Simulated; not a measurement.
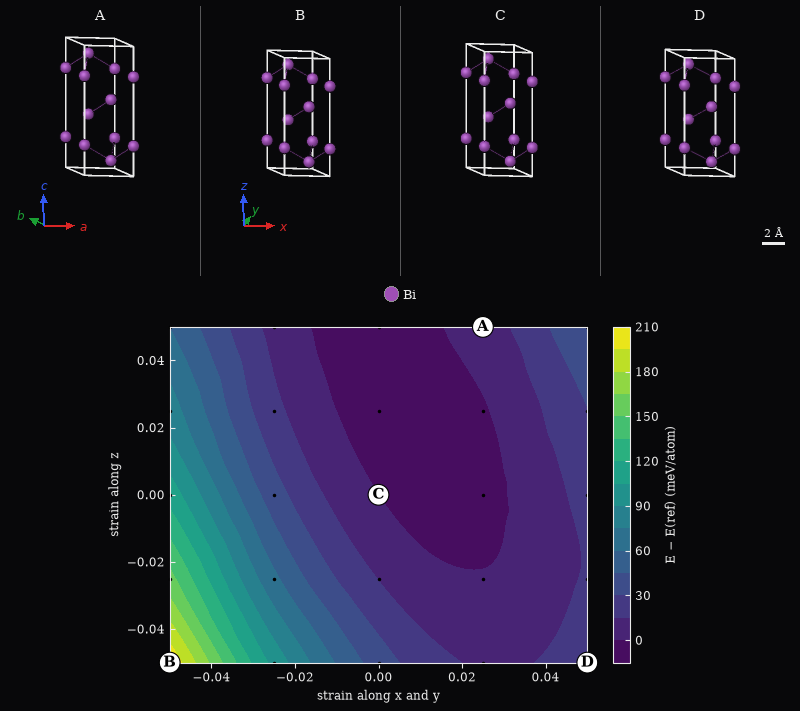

A scan of solid Bi (R-3m): the cell is strained equally along x and y and separately along z, with the atoms kept at their fractional coordinates. x, y and z are the Cartesian axes of the input. The map is interpolated between the computed points (dots). The lettered frames are marked on it. Style: ball-and-stick. Shown: the conventional cell (3 times the calculation's cell), repeated 1 × 1 × 1 with one cell outlined, slightly off an axis. Lengths and directions refer to the drawn axes.

The calculation used DFT PBE, scalar-relativistic, plane waves, PAW. (plane-wave cutoff 420 eV; k-point mesh 12 × 12 × 12; occupations gaussian; smearing width 0.15 eV; no spin polarisation). Energies (free energies at the smearing named) are counted from the cell as listed in its source, which wasn't relaxed.

Describe the energy landscape.

In pairs of (strain along x and y; strain along z): the lowest computed point lies at (0.000, 0.025) (−6.5 meV/atom), the highest at (−0.050, −0.050) (207.8 meV/atom). The valley is tilted: raising the in-plane strain is made harder by raising the strain along z. Over the ranges scanned the energy rises more along the first axis, the in-plane strain. The pressure runs from −3.6 GPa at (0.050, 0.050) to 12.8 GPa at (−0.050, −0.050). The frames lie at A (0.025, 0.050): 7.5 meV/atom, B (−0.050, −0.050): 207.8 meV/atom, C (0.000, 0.000): 0.0 meV/atom, D (0.050, −0.050): 19.5 meV/atom.

The computed points:

Rows: strain along x and y; columns: strain along z; values in meV/atom.

```csv
,−0.050,−0.025,0.000,0.025,0.050
−0.050,207.8,155.1,113.7,82.2,59.5
−0.025,100.1,63.5,36.9,19.4,9.9
0.000,37.9,14.5,0.0,−6.5,−5.8
0.025,13.2,0.9,−3.7,−1.3,7.5
0.050,19.5,16.4,19.9,29.6,44.8
```

Timing: 24 of the runs behind this (PBE single point; inputs of 2 atoms) needed 11 to 22 s of wall time each (median 16 s), on one thread of Arm Neoverse V1. Launch command: `dft run input.yaml --threads 1 --pin off --max-ram 2560MiB --backend cpu --events-out ev --progress --plain --runs-dir out`. The hosts were shared, and the program was a development build.
